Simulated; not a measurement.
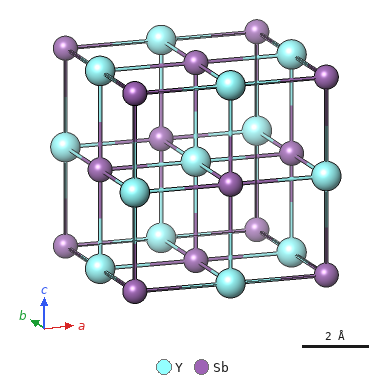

Drawn in the ball-and-stick manner and seen slightly off an axis. Atoms at the boundary of the conventional unit cell (the box) are drawn once for each face, edge or corner they touch. Cell: a = 6.20 Å, b = 6.20 Å, c = 6.20 Å, α = 90.00°, β = 90.00°, γ = 90.00°.

Its origin is a structure as deposited in the Crystallography Open Database. Earlier steps of the study may have refined or changed the cell and positions. The program was used for an electronic-structure calculation on it.

### Describe the arrangement of the atoms.

Its composition is YSb. The symmetry is that of Fm-3m (No. 225), on a face-centred cubic lattice. It belongs to the family called rock salt (NaCl type). In the cell are 4 Y, 4 Sb, which makes 4 formula units. The coordination shell of Y holds six Sb in an octahedral arrangement at about 3.1 Å. The Sb atoms are each bonded to six Y in an octahedral arrangement at about 3.1 Å. The bonds build a three-dimensional framework.

Setup: unnamed code, DFT PBE, scalar-relativistic, plane waves, PAW; a basis cut at 420 eV, k-points about 0.15 Å⁻¹ apart, Gaussian smearing of 0.1 eV, no spin polarisation.

### Predict the gap.

No gap: in this calculation bands cross the Fermi level.

### What are the atomic charges by Bader's partition?

Y +1.63 e; Sb -1.63 e.

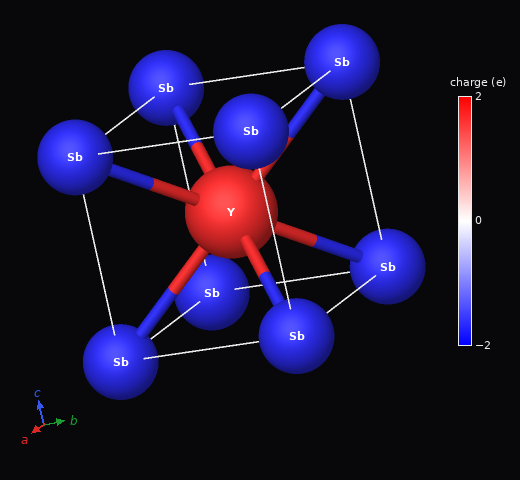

The atoms coloured by those charges. The run's cell of 2 atoms is drawn, so axes and origin can differ from the first picture.

### Are forces and stress small enough to call this relaxed?

Yes. All forces vanish to within 0.01 eV/Å. The pressure is 0.0 GPa, close to zero.

A run of the PBE single point behind this (2 atoms in its input) took 21 s on one thread of Arm Neoverse V1, with a peak memory of 0.39 GiB. Command: `dft run input.yaml --threads 1 --pin off --max-ram 2560MiB --backend cpu --events-out ev --progress --plain --runs-dir out`. The host was shared, and the program was a development build.
